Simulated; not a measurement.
**Run report: SiO$_{2}$, geometry relaxation**

- system: SiO$_{2}$ (P4₂/mnm, 6 atoms in the cell)
- method: DFT BLYP, scalar-relativistic, plane waves, PAW, no spin polarisation

The structure derives from an entry of the Crystallography Open Database. It belongs to a series of runs on one base structure; here: volume × 0.98. Figures and captions count atoms from 1; the log counts them from 0 in places.

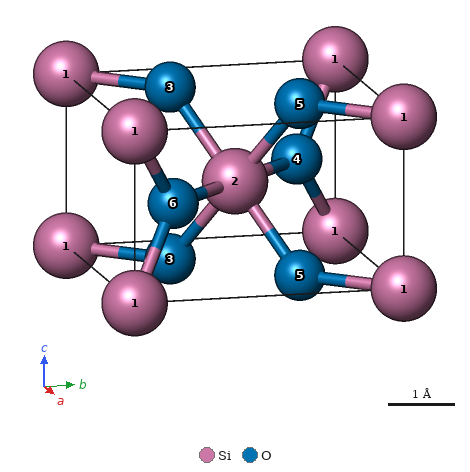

*The structure as given in the input (ball-and-stick view of the cell of the calculation, seen slightly off an axis; atoms are numbered from 1 in the order of the input). An atom can appear more than once, as a periodic image.*

Summary

| quantity | value |
| --- | --- |
| outcome | converged |
| space group (tolerance 0.01 Å) | P4₂/mnm (136) |
| electrons treated | 32 |
| free energy | −3561.6917 eV |
| Fermi energy | 12.903 eV |
| gap on the k-point mesh | 5.19 eV |
| pressure | 5.04 GPa |
| final volume | 48.27 Å³ |
| largest force (length of the vector) at the end | 0.001 eV/Å |
| final cell | a = 4.233 Å, b = 4.233 Å, c = 2.694 Å, α = 90.00°, β = 90.00°, γ = 90.00° |
| hardware | 4 threads of Arm Neoverse V2, 24 GiB of memory available, shared host |
| wall time | 3.3 s (CPU time 12 s) |
| peak memory | 0.37 GiB |

Remarks

The cell is under a pressure of 5.0 GPa at this level, so it is not at its volume of zero pressure.

Input file
```yaml
crystal:
  lattice:
    - [4.240686692, 0.0, 0.0]
    - [0.0, 4.240686692, 0.0]
    - [0.0, 0.0, 2.6842933986]
  atoms:
    - { symbol: Si, position: [0.0, 0.0, 0.0] }
    - { symbol: Si, position: [0.5, 0.5, 0.5] }
    - { symbol: O, position: [0.3079416557, 0.3079416557, 0.0] }
    - { symbol: O, position: [0.1920583443, 0.8079416557, 0.5] }
    - { symbol: O, position: [0.6920583443, 0.6920583443, 0.0] }
    - { symbol: O, position: [0.8079416557, 0.1920583443, 0.5] }
basis:
  ecutwfc: 420
  ecutrho_ratio: 4
kpoints:
  mp_grid: { grid: [6, 6, 8] }
hamiltonian:
  xc: blyp
scf:
  occupations: { method: gaussian, width: 0.05 }
output:
  forces: true
  stress: true
  eigenvalues: true
relax:
  f_tol: 0.01
  max_steps: 40
  cell: { stress_tol: 0.1, fix: [volume] }
```

Command:
```bash
dft run input.yaml --threads 4 --pin off --max-ram 8192MiB --backend cpu --events-out ev --progress --plain --runs-dir out
```

The program's output
```
Engine: dft, aarch64-unknown-linux-gnu
Pseudopotentials: kind: paw
Pseudopotential: Si, paw, valence charge 4, recommended cutoff 420 eV (normal), Si.paw
Pseudopotential: O, paw, valence charge 6, recommended cutoff 420 eV (normal), O.paw
Functional definition: BLYP
  parameter beta = 0.0042
  parameter a = 0.04918
  parameter b = 0.132
  parameter c = 0.2533
  parameter d = 0.349
  exchange = b88_x(beta = beta)
  correlation = lyp_c(a = a, b = b, c = c, d = d)
Crystal: 6 atoms, lattice volume = 48.273 Å³
Basis set: ecut = 420 eV, 961 PW (Γ), exchange–correlation on 60×60×36 points (8 copies of the dense FFT grid, shifted against one another)
Bands: 22, of which v1, the nominal top of the filled ones, is band 16 counted from 1 (15 counted from 0)
Symmetry: 16 space group operations
Space group: P42/mnm (ITA 136), of the structure as read, at distance tolerance 3.6e-5 Å
k-points: 50 of 288
Non-local potential: Si, projectors of the file, l = 0: 2, l = 1: 2, l = 2: 2
Non-local potential: O, projectors of the file, l = 0: 2, l = 1: 2, l = 2: 1
PAW form: soft (Blöchl's): semilocal exchange-correlation on the pseudo side does not see the compensation charge
PAW frozen core: Si, regenerated for the run's functional, and the local potential with it (the file was generated under x = pbe(κ = 0.804, μ = 0.2195149727645171), c = pbe(β = 0.06672455060314922))
PAW frozen core: O, regenerated for the run's functional, and the local potential with it (the file was generated under x = pbe(κ = 0.804, μ = 0.2195149727645171), c = pbe(β = 0.06672455060314922))
PAW one-centre angular grid: Si, 110 points (default); XC on 64 Gauss nodes
PAW one-centre angular grid: O, 110 points (default); XC on 64 Gauss nodes
Initial density: superposition of atomic densities (neutral atoms: chi_scale 0, normalization atom), corrected by the library's trained network
Initial wavefunctions: pseudopotential atomic-orbital guess
Functional: x = b88, c = lyp
SCF iter   1: F=—  HF=-3561.747214 eV  |F-HF|=—  |Δ(HF+E_count)|=         —  Δρ=2.46e-2  dr2=1.82e-1  ethr=1.77e-3  ⟨swp⟩=6.0  Hψ=5966  notcnv=0  defer=1
preconditioner: auto → none  [insulator: Δε(μ)=5.398 eV  Ē_g=18.539 eV  σ=0.050 eV  W_gap=1.00  n_scr=10 (ndim 8)  ℏωp=30.2 eV  f_vac=0.000  D(μ)=0.00/eV (n_scr^D=0)  ε∞_Penn≈3.7]
SCF iter   2: F=—  HF=-3561.695183 eV  |F-HF|=—  |Δ(HF+E_count)|=   5.20e-2  Δρ=7.57e-3  dr2=1.88e-2  ethr=5.68e-4  ⟨swp⟩=2.1  Hψ=2381  notcnv=0  defer=90
SCF iter   3: F=—  HF=-3561.689390 eV  |F-HF|=—  |Δ(HF+E_count)|=   5.79e-3  Δρ=1.60e-3  dr2=5.00e-4  ethr=5.89e-5  ⟨swp⟩=2.0  Hψ=1810  notcnv=0  defer=90
SCF iter   4: F=—  HF=-3561.689578 eV  |F-HF|=—  |Δ(HF+E_count)|=   1.88e-4  Δρ=1.71e-4  dr2=8.49e-6  ethr=1.56e-6  ⟨swp⟩=2.1  Hψ=1803  notcnv=0  defer=90
SCF iter   5: F=—  HF=-3561.689675 eV  |F-HF|=—  |Δ(HF+E_count)|=   9.70e-5  Δρ=3.65e-5  dr2=3.75e-7  ethr=2.65e-8  ⟨swp⟩=2.2  Hψ=1804  notcnv=0  defer=90
SCF iter   6: F=-3561.689675 eV  HF=-3561.689675 eV  |F-HF|=2.53e-9  |Δ(HF+E_count)|=   5.43e-9  Δρ=8.26e-6  dr2=1.25e-8  ethr=3.13e-10  ⟨swp⟩=9.5  Hψ=5322  notcnv=0
SCF 1 converged in 6 iterations: F = -3561.689675 eV  dr2 = 1.25e-8
  greatest PAW one-centre occupation: 0.857 electrons in one spin orbital (limit 2), on the O atom at site 5 (counted from 0), in its partial waves of l = 0
relax step   1: F+E_penalty+E_count = -3561.68967475 eV  Δ(F+E_penalty+E_count) = +0.000e0 eV  max|allowed force component| = 9.793e-2 eV/Å  Δτ_max = 0.0000 Å  P = +5.854 GPa  Ω = 48.273 Å³  fix = [volume]  reactions: volume +5.854 GPa  (6 SCF iters, dr2 threshold 1.00e-7 eV, accepted)
Initial density: handed on by an earlier stage of this run
Initial wavefunctions: those handed on with the density
iter 1 solved again at ethr=1.79e-7 eV; its pass at ethr=3.10e-3 eV (dr2=5.72e-5 eV) is discarded
SCF iter   1: F=—  HF=-3561.690408 eV  |F-HF|=—  |Δ(HF+E_count)|=         —  Δρ=4.19e-4  dr2=6.15e-5  ethr=1.79e-7  ⟨swp⟩=2.7  Hψ=5819  notcnv=0
preconditioner: auto → none  [insulator: Δε(μ)=5.238 eV  Ē_g=18.428 eV  σ=0.050 eV  W_gap=1.00  n_scr=10 (ndim 8)  ℏωp=30.2 eV  f_vac=0.000  D(μ)=0.00/eV (n_scr^D=0)  ε∞_Penn≈3.7]
SCF iter   2: F=—  HF=-3561.690483 eV  |F-HF|=—  |Δ(HF+E_count)|=   7.41e-5  Δρ=1.56e-4  dr2=5.39e-6  ethr=1.79e-7  ⟨swp⟩=2.4  Hψ=1805  notcnv=0
SCF iter   3: F=-3561.690482 eV  HF=-3561.690482 eV  |F-HF|=1.27e-8  |Δ(HF+E_count)|=   6.14e-7  Δρ=4.25e-5  dr2=2.57e-7  ethr=1.87e-9  ⟨swp⟩=6.9  Hψ=5197  notcnv=0
SCF 2 converged in 3 iterations: F = -3561.690482 eV  dr2 = 2.57e-7
relax step   2: F+E_penalty+E_count = -3561.69048204 eV  Δ(F+E_penalty+E_count) = -8.073e-4 eV  max|allowed force component| = 7.597e-2 eV/Å  Δτ_max = 0.0012 Å  P = +5.702 GPa  Ω = 48.273 Å³  energy of the carried Pulay correction = +1.755e-15 eV  fix = [volume]  reactions: volume +5.702 GPa  (3 SCF iters, dr2 threshold 6.00e-7 eV, accepted)
iter 1 solved again at ethr=3.24e-6 eV; its pass at ethr=3.10e-3 eV (dr2=1.04e-3 eV) is discarded
SCF iter   1: F=—  HF=-3561.692490 eV  |F-HF|=—  |Δ(HF+E_count)|=         —  Δρ=1.79e-3  dr2=1.15e-3  ethr=3.24e-6  ⟨swp⟩=2.5  Hψ=5862  notcnv=0
preconditioner: auto → none  [insulator: Δε(μ)=5.191 eV  Ē_g=18.412 eV  σ=0.050 eV  W_gap=1.00  n_scr=10 (ndim 8)  ℏωp=30.2 eV  f_vac=0.000  D(μ)=0.00/eV (n_scr^D=0)  ε∞_Penn≈3.7]
SCF iter   2: F=—  HF=-3561.692082 eV  |F-HF|=—  |Δ(HF+E_count)|=   4.07e-4  Δρ=6.86e-4  dr2=1.10e-4  ethr=3.24e-6  ⟨swp⟩=2.1  Hψ=1660  notcnv=0
SCF iter   3: F=—  HF=-3561.692173 eV  |F-HF|=—  |Δ(HF+E_count)|=   9.06e-5  Δρ=1.80e-4  dr2=5.02e-6  ethr=3.43e-7  ⟨swp⟩=2.8  Hψ=2027  notcnv=0
SCF iter   4: F=—  HF=-3561.692174 eV  |F-HF|=—  |Δ(HF+E_count)|=   1.50e-6  Δρ=8.29e-5  dr2=2.07e-6  ethr=1.87e-9  ⟨swp⟩=7.0  Hψ=5595  notcnv=0
SCF iter   5: F=-3561.692174 eV  HF=-3561.692174 eV  |F-HF|=4.03e-9  |Δ(HF+E_count)|=   6.08e-7  Δρ=8.58e-6  dr2=8.20e-9  ethr=1.87e-9  ⟨swp⟩=3.0  Hψ=4526  notcnv=0
SCF 3 converged in 5 iterations: F = -3561.692174 eV  dr2 = 8.20e-9
relax step   3: F+E_penalty+E_count = -3561.69217378 eV  Δ(F+E_penalty+E_count) = -1.692e-3 eV  max|allowed force component| = 9.357e-4 eV/Å  Δτ_max = 0.0046 Å  P = +5.042 GPa  Ω = 48.273 Å³  fix = [volume]  reactions: volume +5.042 GPa  (5 SCF iters, dr2 threshold 6.00e-7 eV, accepted)
Basis set: ecut = 420 eV, 961 PW (Γ), exchange–correlation on 60×60×40 points (8 copies of the dense FFT grid, shifted against one another)
Initial wavefunctions: pseudopotential atomic-orbital guess (no wavefunctions were taken with the density)
iter 1 solved again at ethr=1.94e-7 eV; its pass at ethr=3.10e-3 eV (dr2=6.22e-5 eV) is discarded
SCF iter   1: F=—  HF=-3561.691685 eV  |F-HF|=—  |Δ(HF+E_count)|=         —  Δρ=4.75e-5  dr2=1.29e-7  ethr=1.94e-7  ⟨swp⟩=3.0  Hψ=8997  notcnv=0
preconditioner: auto → none  [insulator: Δε(μ)=5.186 eV  Ē_g=18.413 eV  σ=0.050 eV  W_gap=1.00  n_scr=10 (ndim 8)  ℏωp=30.2 eV  f_vac=0.000  D(μ)=0.00/eV (n_scr^D=0)  ε∞_Penn≈3.7]
SCF iter   2: F=—  HF=-3561.691706 eV  |F-HF|=—  |Δ(HF+E_count)|=   2.06e-5  Δρ=2.32e-5  dr2=3.30e-8  ethr=4.03e-10  ⟨swp⟩=2.0  Hψ=1901  notcnv=0
SCF iter   3: F=—  HF=-3561.691706 eV  |F-HF|=—  |Δ(HF+E_count)|=   1.02e-7  Δρ=7.53e-6  dr2=1.37e-8  ethr=1.03e-10  ⟨swp⟩=2.0  Hψ=1800  notcnv=0
SCF iter   4: F=-3561.691706 eV  HF=-3561.691706 eV  |F-HF|=7.87e-11  |Δ(HF+E_count)|=  8.50e-10  Δρ=7.10e-7  dr2=9.01e-11  ethr=1.00e-12  ⟨swp⟩=4.3  Hψ=5305  notcnv=0
SCF 4 converged in 4 iterations: F = -3561.691706 eV  dr2 = 9.01e-11
relax step   4: F+E_penalty+E_count = -3561.69170584 eV  Δ(F+E_penalty+E_count) = +4.679e-4 eV  max|allowed force component| = 1.015e-3 eV/Å  Δτ_max = 0.0000 Å  P = +5.037 GPa  Ω = 48.273 Å³  fix = [volume]  reactions: volume +5.037 GPa  stress off target by 5.29e-3 GPa on what of the cell is left free  SCF on the basis re-selected at this cell (its energy is not comparable with the rows above)  (4 SCF iters)
```

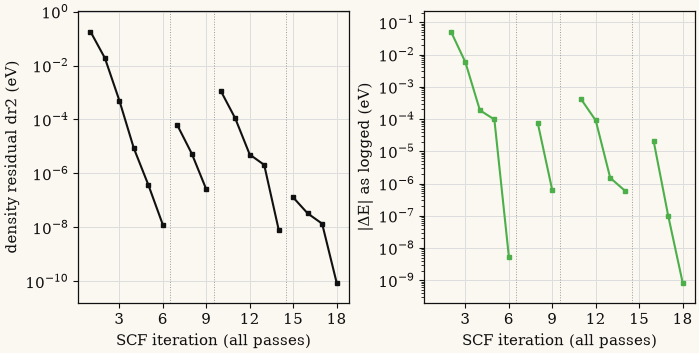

*Convergence of the self-consistent field: density residual dr2 and size of the energy change against the SCF iteration. The dotted lines part the SCF passes of the relaxation: geometry steps, rejected trials and re-solves on a re-selected basis.*

The passes take 6, 3, 5 and 4 iterations.

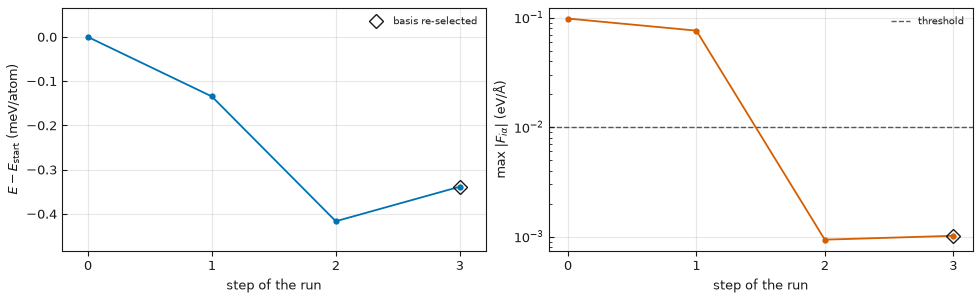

*Progress of the relaxation, step by step (the first geometry is step 0 here and step 1 in the log).*

The largest moves relative to the cell, 0.006 Å, are those of O3, O4, O5 and O6. Si stays in place. Distances before and after: Si1–O3 1.847 → 1.838 Å, Si1–O4 1.769 → 1.775 Å. The space group stays P4_2/mnm (No. 136). Over 2 geometry steps the energy falls by 0.4 meV per atom. The largest force component goes from 0.098 to 0.001 eV/Å. Pressure: 5.85 GPa at the start and 5.04 GPa at the end. A last SCF at the same geometry on a re-selected plane-wave basis shifts the energy by +0.1 meV per atom. (Atoms are counted from 1 in the order of the input.)

```
basis re-selected at this cell: Δ(F+E_penalty+E_count) = +4.679e-4 eV, ΔP = -0.005 GPa vs the last step (what re-selecting the basis moved, of the pressure what is left beyond the Pulay correction that the steps carried, after the strain that the cell walked since its last selection, with what the two solves' SCF thresholds leave and, on support functions, any second-order correction that the steps lacked; it is no measure of the basis error at this ecutwfc). The dense FFT grid was sized anew with the basis: this SCF ran on 30×30×20 points, the steps before it on 30×30×18, so part of this shift can come from that change (see relax.cell in the input reference). This SCF's stress stands 5.29e-3 GPa from its target on what of the cell is left free (relax.cell.stress_tol is 1.00e-1 GPa) and its largest allowed force component is 1.01e-3 eV/Å (relax.f_tol is 1.00e-2 eV/Å): within both
SCF converged after 4 iterations
Free energy (F): -3561.691706 eV
Harris-Foulkes:  -3561.691706 eV  (|F-HF|=7.87e-11)
Internal energy: -3561.691706 eV  (E = F + TS)
E sigma→0 (E₀):  -3561.691706 eV
Fermi energy:    12.902601 eV
--- Per-component energies (eV) ---
  E_band       = 65.278836
  E_kinetic    = 812.943780
  E_local      = -1255.938254  (includes V_loc(G=0)·N_el)
  E_nonlocal   = 240.281901
  E_hartree    = 447.163986
  E_xc         = -405.808569
  E_vxc        = -470.487041  (∫ρ·V_xc dr)
  E_paw        = -1682.892903  (= ΣΔE_a)
  E_vpaw       = -155.860333  (= ΣTr[D̂ρ^β])
  E_aug_tail   = 0.010564  (compensation charges beyond the density's cutoff)
  E_ewald      = -1717.492124
  E_core_change = 0.039913  (= ΣΔE_core)
  E_smearing   = -0.000000  (= −TS)
  E_closure    = -0.000000  (closes the sum)
  Σ components = -3561.691706   (vs F -3561.691706, Δ=0.00e0)
--- Forces (eV/Å), atoms counted from 1 ---
  atom   1  Si     0.00000000    -0.00000000     0.00000000
  atom   2  Si     0.00000000     0.00000000     0.00000000
  atom   3  O     -0.00101483    -0.00101483     0.00000000
  atom   4  O      0.00101483    -0.00101483     0.00000000
  atom   5  O      0.00101483     0.00101483     0.00000000
  atom   6  O     -0.00101483     0.00101483     0.00000000
  max |Σ_I F_I| component: 3.47e-18 eV/Å
--- Stress (GPa, compression-positive) ---
        5.034325       0.000000       0.000000
        0.000000       5.034325       0.000000
        0.000000       0.000000       5.042260
  P = ⅓ Tr σ = 5.0370 GPa (50.370 kbar)
--- Band table (eV; the first three rows and the last of 50) ---
  k-point 0: bands = ["-11.7442", "-8.3243", "-8.3243", "-8.1538", "-0.1598", "4.1860", "4.1860", "4.4898", "5.1459", "5.4298", "7.3057", "7.3057", "7.8185", "9.4624", "9.4624", "10.3094", "15.4958", "17.1171", "18.8548", "18.8548", "21.6374", "21.9700"]
  k-point 1: bands = ["-11.5457", "-8.2255", "-8.2255", "-8.1298", "-0.0894", "4.3538", "4.3538", "4.6202", "4.7070", "5.1451", "6.6549", "6.6549", "7.1076", "9.3228", "9.3228", "10.1393", "16.2164", "18.1174", "19.6974", "19.6974", "20.8070", "22.9171"]
  k-point 2: bands = ["-10.9774", "-8.1580", "-7.9720", "-7.9720", "0.0620", "3.8203", "4.0450", "4.8212", "4.8212", "5.3237", "5.3237", "5.3378", "6.0055", "8.8822", "8.8822", "9.5956", "17.3866", "19.8902", "20.5750", "21.4639", "21.4639", "23.9372"]
  k-point 49: bands = ["-8.9029", "-8.9029", "-7.7725", "-7.7725", "-0.0555", "-0.0555", "2.5603", "2.5603", "5.9051", "5.9051", "6.0239", "6.0239", "8.6120", "8.6120", "8.8607", "8.8607", "17.2891", "17.2891", "21.2314", "21.2314", "22.1826", "22.1826"]
--- Relaxed structure (3 steps of the walk, 3 accepted, 1 SCFs on fresh bases) ---
  F+E_penalty+E_count = -3561.69170584 eV   max|allowed force component| = 1.015e-3 eV/Å   (the final SCF, on the basis selected at the relaxed cell)
  cell:  # Å, volume = 48.2728 Å³
    - [4.233220730756854, 0.0, 0.0]
    - [0.0, 4.233220730756854, 0.0]
    - [0.0, 0.0, 2.6937701088206674]
  atoms:
    - { symbol: Si, position: [-2.1305554407238602e-20, -1.2783332644343188e-20, 0.0] }
    - { symbol: Si, position: [0.5, 0.5, 0.49999999999999994] }
    - { symbol: O, position: [0.3069714373871573, 0.3069714373871573, 0.0] }
    - { symbol: O, position: [0.19302856261284276, 0.8069714373871574, 0.49999999999999994] }
    - { symbol: O, position: [0.6930285626128427, 0.6930285626128427, 0.0] }
    - { symbol: O, position: [0.8069714373871574, 0.19302856261284276, 0.49999999999999994] }
```

Trajectory as extended XYZ (Å, eV, eV/Å), 4 frames, from step=1 to step=4
```
6
Lattice="4.2407 0.0000 0.0000 0.0000 4.2407 0.0000 0.0000 0.0000 2.6843" Properties=species:S:1:pos:R:3:forces:R:3 step=1 energy=-3561.68968 pressure_GPa=5.85
Si    0.0000    0.0000    0.0000    0.0000   0.0000   0.0000
Si    2.1203    2.1203    1.3421    0.0000   0.0000   0.0000
O     1.3059    1.3059    0.0000   -0.0979  -0.0979   0.0000
O     0.8145    3.4262    1.3421    0.0979  -0.0979   0.0000
O     2.9348    2.9348    0.0000    0.0979   0.0979   0.0000
O     3.4262    0.8145    1.3421   -0.0979   0.0979   0.0000
6
Lattice="4.2397 0.0000 0.0000 0.0000 4.2397 0.0000 0.0000 0.0000 2.6856" Properties=species:S:1:pos:R:3:forces:R:3 step=2 energy=-3561.69048 pressure_GPa=5.70
Si    0.0000    0.0000    0.0000    0.0000   0.0000   0.0000
Si    2.1198    2.1198    1.3428    0.0000   0.0000   0.0000
O     1.3047    1.3047    0.0000   -0.0760  -0.0760   0.0000
O     0.8151    3.4246    1.3428    0.0760  -0.0760   0.0000
O     2.9349    2.9349    0.0000    0.0760   0.0760   0.0000
O     3.4246    0.8151    1.3428   -0.0760   0.0760   0.0000
6
Lattice="4.2332 0.0000 0.0000 0.0000 4.2332 0.0000 0.0000 0.0000 2.6938" Properties=species:S:1:pos:R:3:forces:R:3 step=3 energy=-3561.69217 pressure_GPa=5.04
Si    0.0000    0.0000    0.0000    0.0000   0.0000   0.0000
Si    2.1166    2.1166    1.3469    0.0000   0.0000   0.0000
O     1.2995    1.2995    0.0000   -0.0009  -0.0009   0.0000
O     0.8171    3.4161    1.3469    0.0009  -0.0009   0.0000
O     2.9337    2.9337    0.0000    0.0009   0.0009   0.0000
O     3.4161    0.8171    1.3469   -0.0009   0.0009   0.0000
6
Lattice="4.2332 0.0000 0.0000 0.0000 4.2332 0.0000 0.0000 0.0000 2.6938" Properties=species:S:1:pos:R:3:forces:R:3 step=4 energy=-3561.69171 pressure_GPa=5.04
Si    0.0000    0.0000    0.0000    0.0000   0.0000   0.0000
Si    2.1166    2.1166    1.3469    0.0000   0.0000   0.0000
O     1.2995    1.2995    0.0000   -0.0010  -0.0010   0.0000
O     0.8171    3.4161    1.3469    0.0010  -0.0010   0.0000
O     2.9337    2.9337    0.0000    0.0010   0.0010   0.0000
O     3.4161    0.8171    1.3469   -0.0010   0.0010   0.0000
```

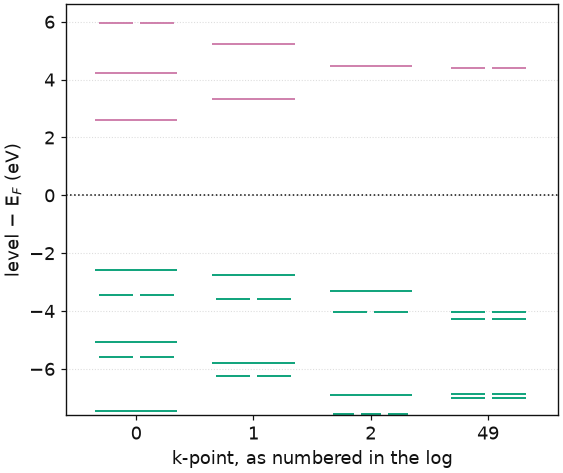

*Kohn–Sham levels near the Fermi level (dotted) at the few k-points that the log prints; levels within 0.02 eV of each other stand side by side.*

Among these points the highest filled and lowest empty levels are 5.19 eV apart, which is the gap on the mesh.
